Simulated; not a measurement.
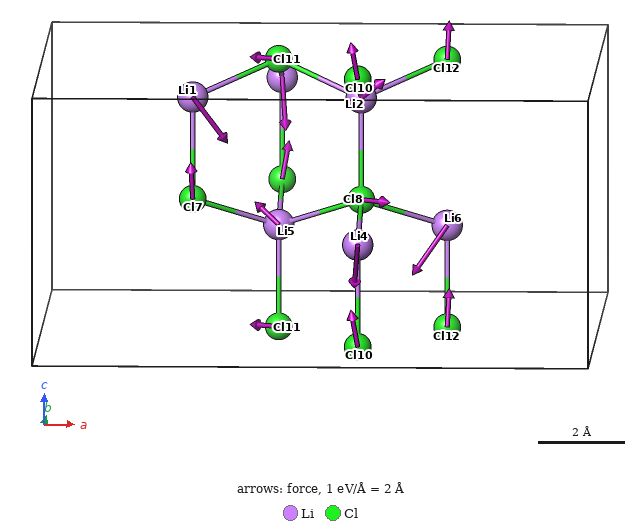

Starting geometry of a wire of composition LiCl with the computed forces as purple arrows. A ball-and-stick model of the cell of the calculation, with the vacuum cut short, seen from a free direction.

Case: wire along [0 0 1], 12 atoms a period.

Level of theory: DFT PBE, scalar-relativistic, plane waves, PAW.

Input
```yaml
crystal:
  lattice:
    - [14.9, 0.0, 0.0]
    - [0.0, 15.0, 0.0]
    - [0.0, 0.0, 6.2893397723]
  atoms:
    - { symbol: Li, position: [0.3024119619, 0.4622276699, 0.877790897], spin: 0.3 }
    - { symbol: Li, position: [0.5658626794, 0.4622276699, 0.877790897], spin: 0.3 }
    - { symbol: Li, position: [0.4341373206, 0.6888616505, 0.877790897], spin: 0.3 }
    - { symbol: Li, position: [0.5658626794, 0.3111383495, 0.377790897], spin: 0.3 }
    - { symbol: Li, position: [0.4341373206, 0.5377723301, 0.377790897], spin: 0.3 }
    - { symbol: Li, position: [0.6975880381, 0.5377723301, 0.377790897], spin: 0.3 }
    - { symbol: Cl, position: [0.3024119619, 0.4622276699, 0.497210103], spin: 0.3 }
    - { symbol: Cl, position: [0.5658626794, 0.4622276699, 0.497210103], spin: 0.3 }
    - { symbol: Cl, position: [0.4341373206, 0.6888616505, 0.497210103], spin: 0.3 }
    - { symbol: Cl, position: [0.5658626794, 0.3111383495, 0.997210103], spin: 0.3 }
    - { symbol: Cl, position: [0.4341373206, 0.5377723301, 0.997210103], spin: 0.3 }
    - { symbol: Cl, position: [0.6975880381, 0.5377723301, 0.997210103], spin: 0.3 }
basis:
  ecutwfc: 420
kpoints:
  mp_grid: { grid: [1, 1, 5] }
hamiltonian:
  xc: pbe
scf:
  occupations: { method: gaussian, width: 0.05 }
output:
  forces: true
  stress: true
  eigenvalues: true
  populations: true
  write_density: true
  write_potential: true
  elf: true
  volumetric_format: npy
magnetization:
  spin_polarized: true
relax:
  adjacent_minimum: "off"
  f_tol: 0.02
  max_steps: 45
  cell: { fix: [a, b, alpha, beta, gamma], stress_tol: 0.03 }
```

Run as
```bash
dft run input.yaml --threads 4 --pin off --max-ram 9216MiB --backend cpu --events-out ev --progress --plain --runs-dir out
```

Question: What follows when this structure is relaxed?

Answer: It isn't relaxed: the largest force vector, on Li atoms, is 0.72 eV/Å. The final displacements have little in common with the starting forces (cosine between the two patterns 0.05). The energy falls by 2.787 eV per cell of the calculation in 15 accepted moves (17 points after the start). Largest force component: 0.57 eV/Å at the start, 0.015 eV/Å at the end. The line search rejected the trial step at point 13 of the run, counted from 0. The SCF was repeated once at an unchanged geometry on a basis and grid sized afresh for the cell, which shifted the energy by 0.7 meV per cell of the calculation at most. The largest moves relative to the structure's centre, 1.37 Å, are those of Li1, Li3, Li4 and Li6. By element the largest moves are Li 1.37 Å, Cl 1.13 Å. Along the periodic axis the drawn cell goes c 6.289 → 4.747 Å (−24.5 %). Among the contacts that change: Li1–Cl10 4.594 → 2.387 Å, Li2–Cl8 3.896 → 2.381 Å, Li1–Cl7 3.896 → 2.413 Å, Li2–Cl10 2.388 → 2.606 Å. New near contacts form: Li1–Cl10 (4.59 → 2.39 Å), Li1–Cl7 (3.90 → 2.41 Å), Li2–Cl8 (3.90 → 2.38 Å), Li3–Cl12 (4.59 → 2.39 Å). Bond angles that change, for instance: Cl10–Li2–Cl12 110.6° → 172.3°, Li1–Cl11–Li3 110.6° → 161.7°, Li1–Cl11–Li2 110.6° → 80.8°. The program noted that the starting moments weren't kept. Cost: 3.2 min on 4 threads of Intel(R) Xeon(R) Platinum 8559C (Emerald Rapids), on a shared host, peak memory 2 GiB.
